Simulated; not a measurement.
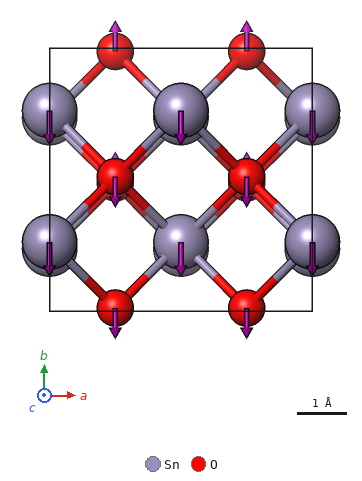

A relaxation of a crystal of SnO (built on the database_64 type). The starting structure is drawn; purple arrows show the displacements (the part carried along by the change of the cell is left out), 10 times their true length.

Style: ball-and-stick. Shown: the conventional cell (2 times the calculation's cell), along the c axis. Lengths and directions refer to the drawn axes.

Case: structure listed in a database for this formula (Cmce, No. 64).

Theory: DFT PBE, scalar-relativistic, plane waves, PAW. (plane-wave cutoff 420 eV; k-point mesh 10 × 10 × 4; occupations gaussian; smearing width 0.02 eV; no spin polarisation; cell and atoms relaxed; force threshold 0.01 eV/Å; at most 80 steps)

Describe the change and its energy.

Answer. After 4 accepted moves (6 points after the start) the energy has fallen by 1.0 meV per atom. Largest force component: 0.083 eV/Å at the start, 0.00036 eV/Å at the end. Pressure: −0.39 GPa at the start and −0.02 GPa at the end. The line search rejected the trial step at point 1 of the run, counted from 0. At 1 point the geometry stayed and the basis and grid were re-selected for the new cell (energy shift of 0.3 meV per atom at most each time). The largest moves relative to the cell, 0.074 Å, are those of Sn atoms. Largest moves by element: Sn 0.074 Å, O 0.066 Å. The drawn cell changes as follows: a 5.474 → 5.470 Å (−0.1 %), b 5.476 → 5.470 Å (−0.1 %), c 10.222 → 10.171 Å (−0.5 %); the volume changes by −0.7 %. Among the contacts that change: O–Sn 2.264 → 2.255 Å. The space group (tolerance 0.01 Å) goes from Cmce (No. 64) to P4/nmm (No. 129).

Timing: the PBE cell relaxation behind this (8 atoms in its input) took 4.6 min (wall time) on one thread of Arm Neoverse V2, with a peak memory of 0.71 GiB. The command was `dft run input.yaml --threads 1 --pin off --max-ram 2560MiB --backend cpu --events-out ev --progress --plain --runs-dir out`. The host was shared with other jobs. The program was a development build.
